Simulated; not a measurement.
PbI2, space group R-3m:H (No. 166), a = 4.564 Å, b = 4.564 Å, c = 21.236 Å, α = 90.00°, β = 90.00°, γ = 120.00°

```json
{"site": "Pb", "Wyckoff": "3a", "x": "0.0000", "y": "0.0000", "z": "0.0000"}
{"site": "I", "Wyckoff": "6c", "x": "0.3333", "y": "0.6667", "z": "0.9116"}
```

Origin: a calculation's input that goes back to an entry of the Crystallography Open Database (an earlier step may have relaxed or displaced it).

Q: Describe the coordination of Pb.

A: PbI6: an essentially ideal octahedron (coordination number 6, S = 0.00; next best trigonal prism, S = 16.6). Bonds: 6 × Pb–I 3.24 Å. The next neighbour, not counted, lies at 4.56 Å.

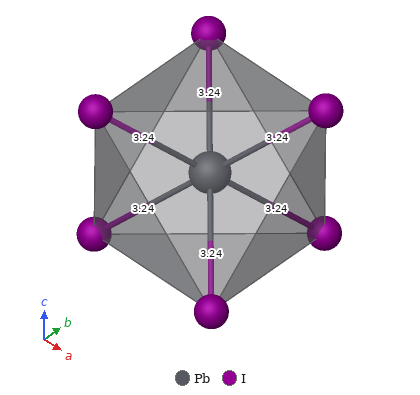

The polyhedron about Pb. The shape measure S (0 to 100) is the computed least-squares distance from an ideal polyhedron; S = 0 means ideal.

The HSE06 single point behind this (3 atoms in its input) took 88 s of wall time on 4 threads (processor not recorded). The program was a development build.
